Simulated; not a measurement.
## ZnO: a failed or faulty run and its cure

System: ZnO (P4₂/mnm, 8 atoms in the cell).
Method of run 1: DFT, PBE, plane waves, PAW.

The structure comes from a database or a generator, so it may or may not be a known phase. Text and figures count atoms from 1; the logs count them from 0 in places.

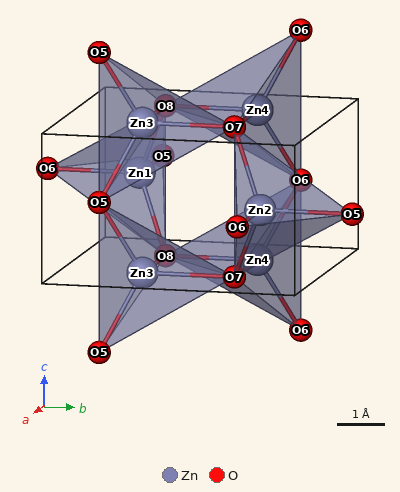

Figure 1. The structure as given in the input (polyhedral view of the cell of the calculation, seen slightly off an axis; polyhedra are completed across the faces of the cell; atoms are numbered from 1 in the order of the input). An atom can appear more than once, as a periodic image.

## Input file, run 1
```yaml
crystal:
  lattice:
    - [5.6076240013, 0.0, 0.0]
    - [0.0, 5.6076240013, 0.0]
    - [0.0, 0.0, 3.2799339664]
  atoms:
    - { symbol: Zn, position: [0.1817697571, 0.1817697571, 0.5] }
    - { symbol: Zn, position: [0.8182302429, 0.8182302429, 0.5] }
    - { symbol: Zn, position: [0.6817697571, 0.3182302429, 0.0] }
    - { symbol: Zn, position: [0.3182302429, 0.6817697571, 0.0] }
    - { symbol: O, position: [0.8183892359, 0.1816107641, 0.5] }
    - { symbol: O, position: [0.1816107641, 0.8183892359, 0.5] }
    - { symbol: O, position: [0.6816107641, 0.6816107641, 0.0] }
    - { symbol: O, position: [0.3183892359, 0.3183892359, 0.0] }
basis:
  ecutwfc: 420
kpoints:
  mp_grid: { grid: [6, 6, 8] }
hamiltonian:
  xc: pbe
scf:
  max_iter: 50
output:
  forces: true
  eigenvalues: true
  stress: true
relax:
  adjacent_minimum: "off"
  f_tol: 0.001
  max_steps: 60
  cell: { stress_tol: 0.01 }
```

Command:
```bash
dft run input.yaml --threads 1 --pin off --max-ram 2560MiB --backend cpu --events-out ev --progress --plain --runs-dir out
```

Hardware: 1 thread of Arm Neoverse V1, 24 GiB of memory available, shared host.

## Output (run 1)
```
Error: YAML parse error: `scf.occupations.method` is required: fixed only where the cell keeps a band gap throughout the run, explicit beside scf.occupations.values (under evaluate: without them), else a smearing such as fermi_dirac (scf.occupations.width is optional; its entry in the input reference gives the default)
```

Q: What went wrong, and how is the input to be mended?

A: The input was spoiled on purpose: no occupation method (`scf.occupations`). The program refused the input: “YAML parse error: `scf.occupations.method` is required: fixed only where the cell keeps a band gap throughout the run, explicit beside scf.occupations.values (under evaluate: without them), else a smearing such as fermi_dirac (scf.occupations.width is optional; its entry in the input reference gives the default)”

A run of the same system that converges differs from this input as follows (lines with − go, lines with + come):
```diff
-  max_iter: 50
+  occupations: { method: fixed }
```

## Output, shortened to warnings, some set-up lines, iterations and results (run 2)
```
Basis set: ecut = 420 eV, 2031 PW (Γ), exchange–correlation on 80×80×48 points (8 copies of the dense FFT grid, shifted against one another)
Symmetry: 16 space group operations
k-points: 50 of 288
Initial density: superposition of atomic densities (neutral atoms: chi_scale 0, normalization atom), corrected by the library's trained network
[...]
SCF iter   1: F=—  HF=-15547.202571 eV  |F-HF|=—  |Δ(HF+E_count)|=         —  Δρ=1.40e-3  dr2=1.12e-3  ethr=1.77e-3  ⟨swp⟩=5.0  Hψ=7159  notcnv=0  defer=283
SCF iter   2: F=—  HF=-15547.205053 eV  |F-HF|=—  |Δ(HF+E_count)|=   2.48e-3  Δρ=5.65e-4  dr2=1.37e-4  ethr=1.56e-6  ⟨swp⟩=2.3  Hψ=4521  notcnv=0  defer=297
SCF iter   3: F=—  HF=-15547.205135 eV  |F-HF|=—  |Δ(HF+E_count)|=   8.15e-5  Δρ=3.90e-4  dr2=1.13e-4  ethr=1.90e-7  ⟨swp⟩=2.0  Hψ=3667  notcnv=0  defer=256
SCF iter   4: F=—  HF=-15547.205188 eV  |F-HF|=—  |Δ(HF+E_count)|=   5.32e-5  Δρ=1.69e-4  dr2=2.35e-5  ethr=1.57e-7  ⟨swp⟩=2.0  Hψ=3596  notcnv=0  defer=158
SCF iter   5: F=—  HF=-15547.205157 eV  |F-HF|=—  |Δ(HF+E_count)|=   3.08e-5  Δρ=5.20e-5  dr2=2.57e-6  ethr=3.26e-8  ⟨swp⟩=2.0  Hψ=3658  notcnv=0  defer=135
[... 32 lines ...]
SCF iter   5: F=—  HF=-15547.205187 eV  |F-HF|=—  |Δ(HF+E_count)|=   1.20e-8  Δρ=3.09e-7  dr2=2.78e-11  ethr=1.00e-12  ⟨swp⟩=2.5  Hψ=3742  notcnv=0  defer=237
SCF iter   6: F=—  HF=-15547.205187 eV  |F-HF|=—  |Δ(HF+E_count)|=  1.16e-10  Δρ=1.66e-7  dr2=1.14e-11  ethr=1.00e-12  ⟨swp⟩=1.0  Hψ=2067  notcnv=0  defer=237
SCF iter   7: F=-15547.205187 eV  HF=-15547.205187 eV  |F-HF|=7.28e-12  |Δ(HF+E_count)|=  2.36e-11  Δρ=2.77e-8  dr2=5.77e-13  ethr=1.00e-12  ⟨swp⟩=9.7  Hψ=12669  notcnv=0
SCF 5 converged in 7 iterations: F = -15547.205187 eV  dr2 = 5.77e-13
relax step   5: F+E_penalty+E_count = -15547.20518706 eV  Δ(F+E_penalty+E_count) = -7.207e-5 eV  max|allowed force component| = 4.729e-5 eV/Å  Δτ_max = 0.0000 Å  P = -0.002 …
basis re-selected at this cell: Δ(F+E_penalty+E_count) = -7.207e-5 eV, ΔP = +0.001 GPa vs the last step (what re-selecting the basis moved, of the pressure what is left beyond the Pulay correction that the steps carried, after the strain that the cell walked since its last selection, with what the …
SCF converged after 7 iterations
Free energy (F): -15547.205187 eV
Harris-Foulkes:  -15547.205187 eV  (|F-HF|=7.28e-12)
Internal energy: -15547.205187 eV  (E = F + TS)
E sigma→0 (E₀):  -15547.205187 eV
Fermi energy:    6.235125 eV
--- Per-component energies (eV) ---
  E_band       = 64.058011
  E_kinetic    = 1219.877931
  E_local      = -8445.670703  (includes V_loc(G=0)·N_el)
  E_nonlocal   = 2670.387385
  E_hartree    = 3478.358922
  E_xc         = -838.405748
  E_vxc        = -577.605975  (∫ρ·V_xc dr)
  E_paw        = -7961.223150  (= ΣΔE_a)
  E_vpaw       = -1759.656758  (= ΣTr[D̂ρ^β])
  E_aug_tail   = 0.008259  (compensation charges beyond the density's cutoff)
  E_ewald      = -5670.538084
  E_smearing   = -0.000000  (= −TS)
  E_closure    = 0.000000  (closes the sum)
  Σ components = -15547.205187   (vs F -15547.205187, Δ=0.00e0)
--- Forces (eV/Å), atoms counted from 1 ---
  atom   1  Zn    -0.00001201    -0.00001201     0.00000000
  atom   2  Zn     0.00001201     0.00001201    -0.00000000
  atom   3  Zn    -0.00001201     0.00001201     0.00000000
  atom   4  Zn     0.00001201    -0.00001201    -0.00000000
  atom   5  O      0.00004729    -0.00004729    -0.00000000
  atom   6  O     -0.00004729     0.00004729     0.00000000
  atom   7  O     -0.00004729    -0.00004729     0.00000000
  atom   8  O      0.00004729     0.00004729    -0.00000000
  max |Σ_I F_I| component: 8.35e-18 eV/Å
--- Stress (GPa, compression-positive) ---
       -0.001452      -0.000000       0.000000
       -0.000000      -0.001452       0.000000
        0.000000       0.000000      -0.003034
  P = ⅓ Tr σ = -0.0020 GPa (-0.020 kbar)
--- Relaxed structure (4 steps of the walk, 4 accepted, 1 SCFs on fresh bases) ---
  F+E_penalty+E_count = -15547.20518706 eV   max|allowed force component| = 4.729e-5 eV/Å   (the final SCF, on the basis selected at the relaxed cell)
  cell:  # Å, volume = 103.1527 Å³
    - [5.608851697066375, 3.4543765215394918e-34, -2.4180635650776443e-33]
[...]
```

## The two runs side by side

| quantity | run 1 | run 2 |
| --- | --- | --- |
| outcome | refused | converged |
| free energy per atom (eV) | – | −1943.4006 |
| gap on the mesh (eV) | – | 0.76 |
| pressure (GPa) | – | 0.00 |
| volume per atom (Å³) | – | 12.89 |
| largest force (eV/Å) | – | 0.000 |
| SCF iterations | – | 32 |
| irreducible k-points | – | 50 |
